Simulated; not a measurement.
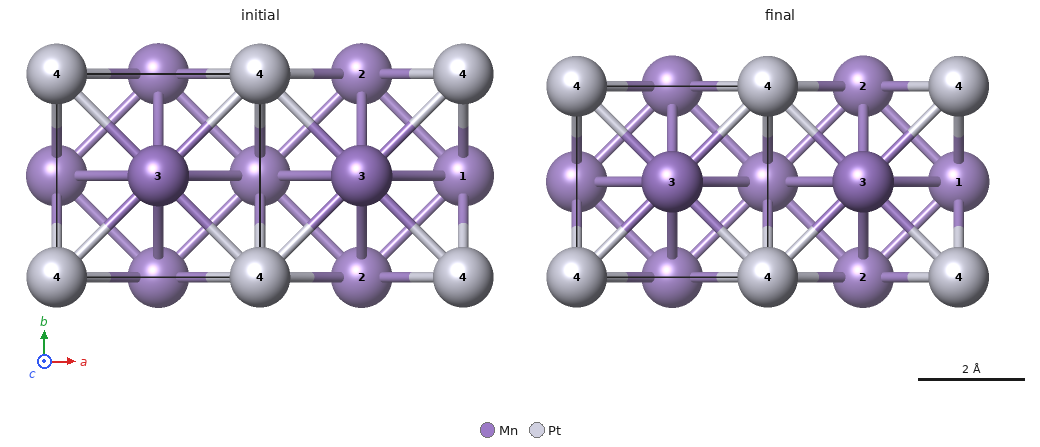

The structure of solid Mn₃Pt (set up in Pm-3m) before (left) and after (right) a relaxation, at one scale.

The picture is a ball-and-stick view of the cell of the calculation, repeated 2 × 1 × 1 with one cell outlined, seen along the c axis.

Case: relaxed again under DFT PBE+D3(BJ), scalar-relativistic, plane waves, PAW.

Theory: DFT PBE+D3(BJ), scalar-relativistic, plane waves, PAW. Set-up: plane-wave cutoff 420 eV; k-point mesh 12 × 12 × 12; occupations gaussian; smearing width 0.1 eV; collinear spin; cell and atoms relaxed; force threshold 0.005 eV/Å; at most 50 steps.

Describe what moved and what it gained.

Over 3 accepted moves (5 points after the start) the energy falls by 198 meV per atom. All forces vanish by symmetry, so only the cell relaxes. The pressure goes from −4.61 to −0.01 GPa. The line search rejected the trial step at point 3 of the run. At 1 point the geometry stayed and the basis and grid were re-selected for the new cell (energy shift of 1.0 meV per atom at most each time). The atoms keep their places relative to the cell (all moves are under 0.005 Å). The drawn cell changes as follows: a = b = c 3.845 → 3.612 Å (−6.0 %); the volume changes by −17.1 %. Some distances before and after: Mn1–Mn2 2.719 → 2.554 Å, Mn1–Pt4 2.719 → 2.554 Å. The space group stays Pm-3m (No. 221). The run may lie on a higher electronic state than the lowest, so the end point isn't shown to be the ground-state structure.

The PBE+D3(BJ) cell relaxation behind this (4 atoms in its input) took 3.5 min of wall time on one thread (processor not recorded). The program was a development build.
